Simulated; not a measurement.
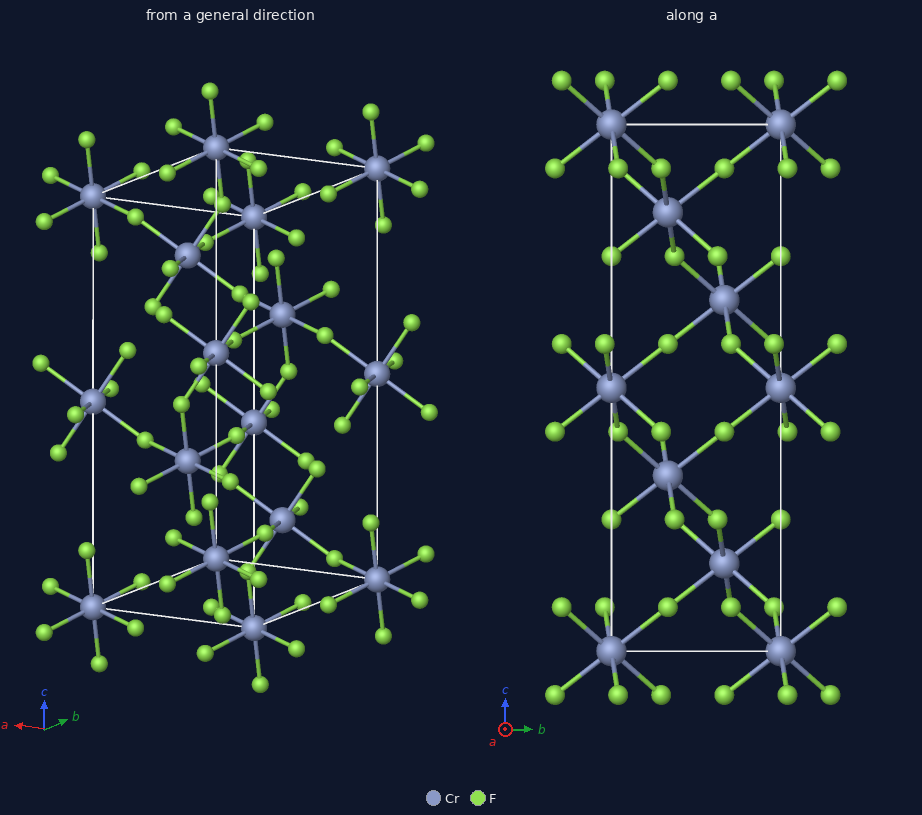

The figure gives a ball-and-stick picture of the atoms, viewed from a general direction and along the a axis. Atoms at the boundary of the conventional unit cell (the box) are drawn once for each face, edge or corner they touch. Some neighbours outside the box are added.

Size of the cell: a = 4.91 Å, b = 4.91 Å, c = 13.23 Å, α = 90.00°, β = 90.00°, γ = 120.00°.

The composition is CrF$_{3}$.

> State the lattice type.

Rhombohedral (trigonal R) lattice; the crystal system is trigonal.

> What is Cr bonded to?

Each Cr has six F in an octahedral arrangement at about 1.9 Å.

> To which atoms is each F bonded?

Two Cr in a bent arrangement at about 1.9 Å.

> In how many dimensions do the bonds extend?

The bonds build a three-dimensional framework.

Its origin is a measured structure from the Crystallography Open Database. Earlier steps of the study may have refined or changed the cell and positions. An electronic-structure calculation with the program was run on it.

The run behind this (8 atoms in its input) needed 41 s of wall time on 2 threads (processor not recorded). The program was a development build.
